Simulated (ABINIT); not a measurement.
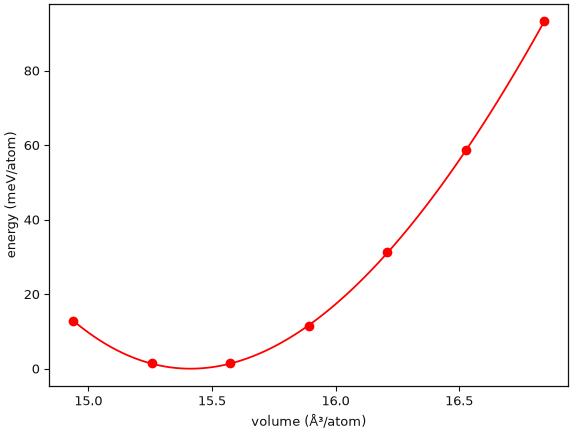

Plotted: energy against volume.

How it was computed, with ABINIT 10.8.3: plane-wave DFT, no spin polarisation; energies at scaled volumes of the given cell, shape and fractions fixed, counted from the fit's minimum, third-order Birch-Murnaghan fit. Level: RPBE with D3.

### For which of these solids was it computed?
A. Mo, Im-3m (No. 229)
B. HfC, Fm-3m (No. 225)
C. Li₂S, Fm-3m (No. 225)

A, Mo: energy from 1.42 meV/atom to 93.34 meV/atom, V0 15.41 Å³/atom, B0 267 GPa. The others give: Li₂S, energy from 0.18 meV/atom to 13.68 meV/atom, V0 14.88 Å³/atom, B0 40.9 GPa; HfC, energy from 0.79 meV/atom to 41.20 meV/atom, V0 12.45 Å³/atom, B0 240 GPa.

For HfC, limits of the calculation: pressures at fixed basis lie under the slope of the energies.

For Li₂S, limits of the calculation: pressures at fixed basis lie under the slope of the energies.

For Mo, limits of the calculation: pressures at fixed basis lie under the slope of the energies.

Timing: 3 timed runs behind this (RPBE+D3 equation of state) needed 48 to 93 s of wall time each, on one thread of various Arm Neoverse and Intel Xeon processors. The hosts were shared, so the times are rough.
